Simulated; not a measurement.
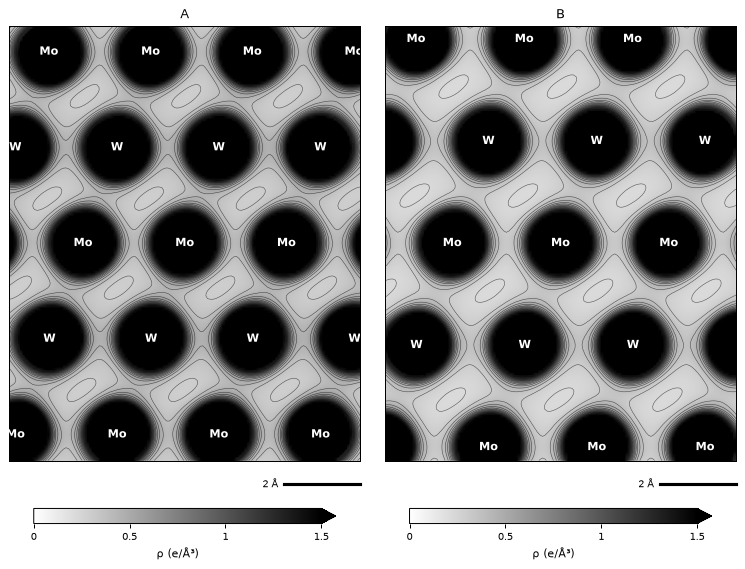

MoW. The valence pseudo-density of two cells that differ in size, on the (011̄) plane of each (indices in the axes of the calculation cell), at one length scale and on one colour scale; one has 14.5 and the other 17.6 Å³ an atom.

Space group Cmmm; a structure generated by program, which may or may not match a known phase; computed without spin polarisation.

Level of theory: DFT PBE, scalar-relativistic, plane waves, PAW.

In a PAW calculation such maps are meaningful between the atoms, not at the nuclei.

The larger cell:

```cif
data_structure
_symmetry_space_group_name_H-M 'P 1'
_symmetry_Int_Tables_number 1
_cell_length_a 2.8371
_cell_length_b 2.8371
_cell_length_c 4.6318
_cell_angle_alpha 90.000
_cell_angle_beta 90.000
_cell_angle_gamma 109.574
_cell_volume 35.13
loop_
_atom_site_label
_atom_site_type_symbol
_atom_site_fract_x
_atom_site_fract_y
_atom_site_fract_z
_atom_site_occupancy
Mo1 Mo 0.00000 0.00000 0.00000 1
W1 W 0.50000 0.50000 0.50000 1
```

The smaller cell: a = 2.665 Å, b = 2.665 Å, c = 4.343 Å, α = 90.00°, β = 90.00°, γ = 109.61°.

Question: Which panel shows the smaller cell, and what does the compression change?

Answer: Panel A is the smaller cell, by 17 % in volume. From the larger cell to the smaller, W–W goes from 2.84 to 2.67 Å, and the density at its midpoint from 0.36 to 0.46 e/Å³; Mo–Mo goes from 2.84 to 2.67 Å, and the density at its midpoint from 0.32 to 0.41 e/Å³; Mo–W goes from 2.84 to 2.66 Å, and the density at its midpoint from 0.34 to 0.44 e/Å³; the pressure goes from −22 to 32 GPa.

Timing: of two timed runs behind this (PBE fixed-volume relaxation; inputs of 2 atoms), the shorter took 53 s of wall time and the longer 77 s, on one thread of Arm Neoverse V1 or Arm Neoverse V2. Launch command: `dft run input.yaml --threads 1 --pin off --max-ram 2560MiB --backend cpu --events-out ev --progress --plain --runs-dir out`. The hosts were shared with other jobs. The program was a development build.
